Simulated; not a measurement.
```
Zr Se S
1.0
     3.73738    0.00000    0.00000
    -1.86869    3.23667    0.00000
     0.00000    0.00000    6.67066
Zr Se S
1 1 1
Cartesian
  0.0000 0.0000 0.0778
  1.8687 1.0789 5.1380
  0.0000 2.1578 1.4547
```

Space group P3m1; a cell that goes back to a database of computed crystals (as listed there, or changed since), not necessarily the ambient phase.

Computed with Kohn-Sham DFT of a periodic cell, HSE06, built-in PAW.

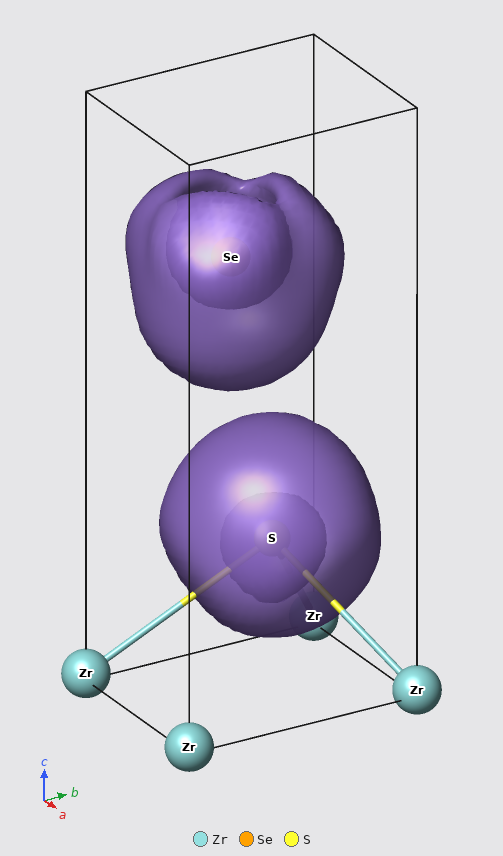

ZrSeS. Isosurface of the electron localisation function at 0.75 (purple), seen slightly off an axis. Core shells and regions of very low density are left out. Sticks mark near contacts.

Core electrons are frozen (PAW), and the valence fields are smoothed inside the atomic spheres.

### Describe the localisation domains.

At this value the surface marks out one region wrapped around S (its valence shell) and one region wrapped around Se (its valence shell), counted in one cell of 3 atoms. Any copies at cell faces, edges or corners count once.

Values along some short contacts:
Zr–S (2.56 Å): the ELF peaks at about 0.85 in the valence shell of S, 0.8 Å from its nucleus, and is about 0.40 at the midpoint. Zr–Se (2.69 Å): the ELF is about 0.50 at the midpoint.

Cost: the HSE06 cell relaxation behind this (3 atoms in its input) took 2.9 min of wall time on one NVIDIA H100 GPU, with 2 threads of AMD EPYC 7R13 (Zen 3). The host was shared, so the time is rough. The program was a development build.
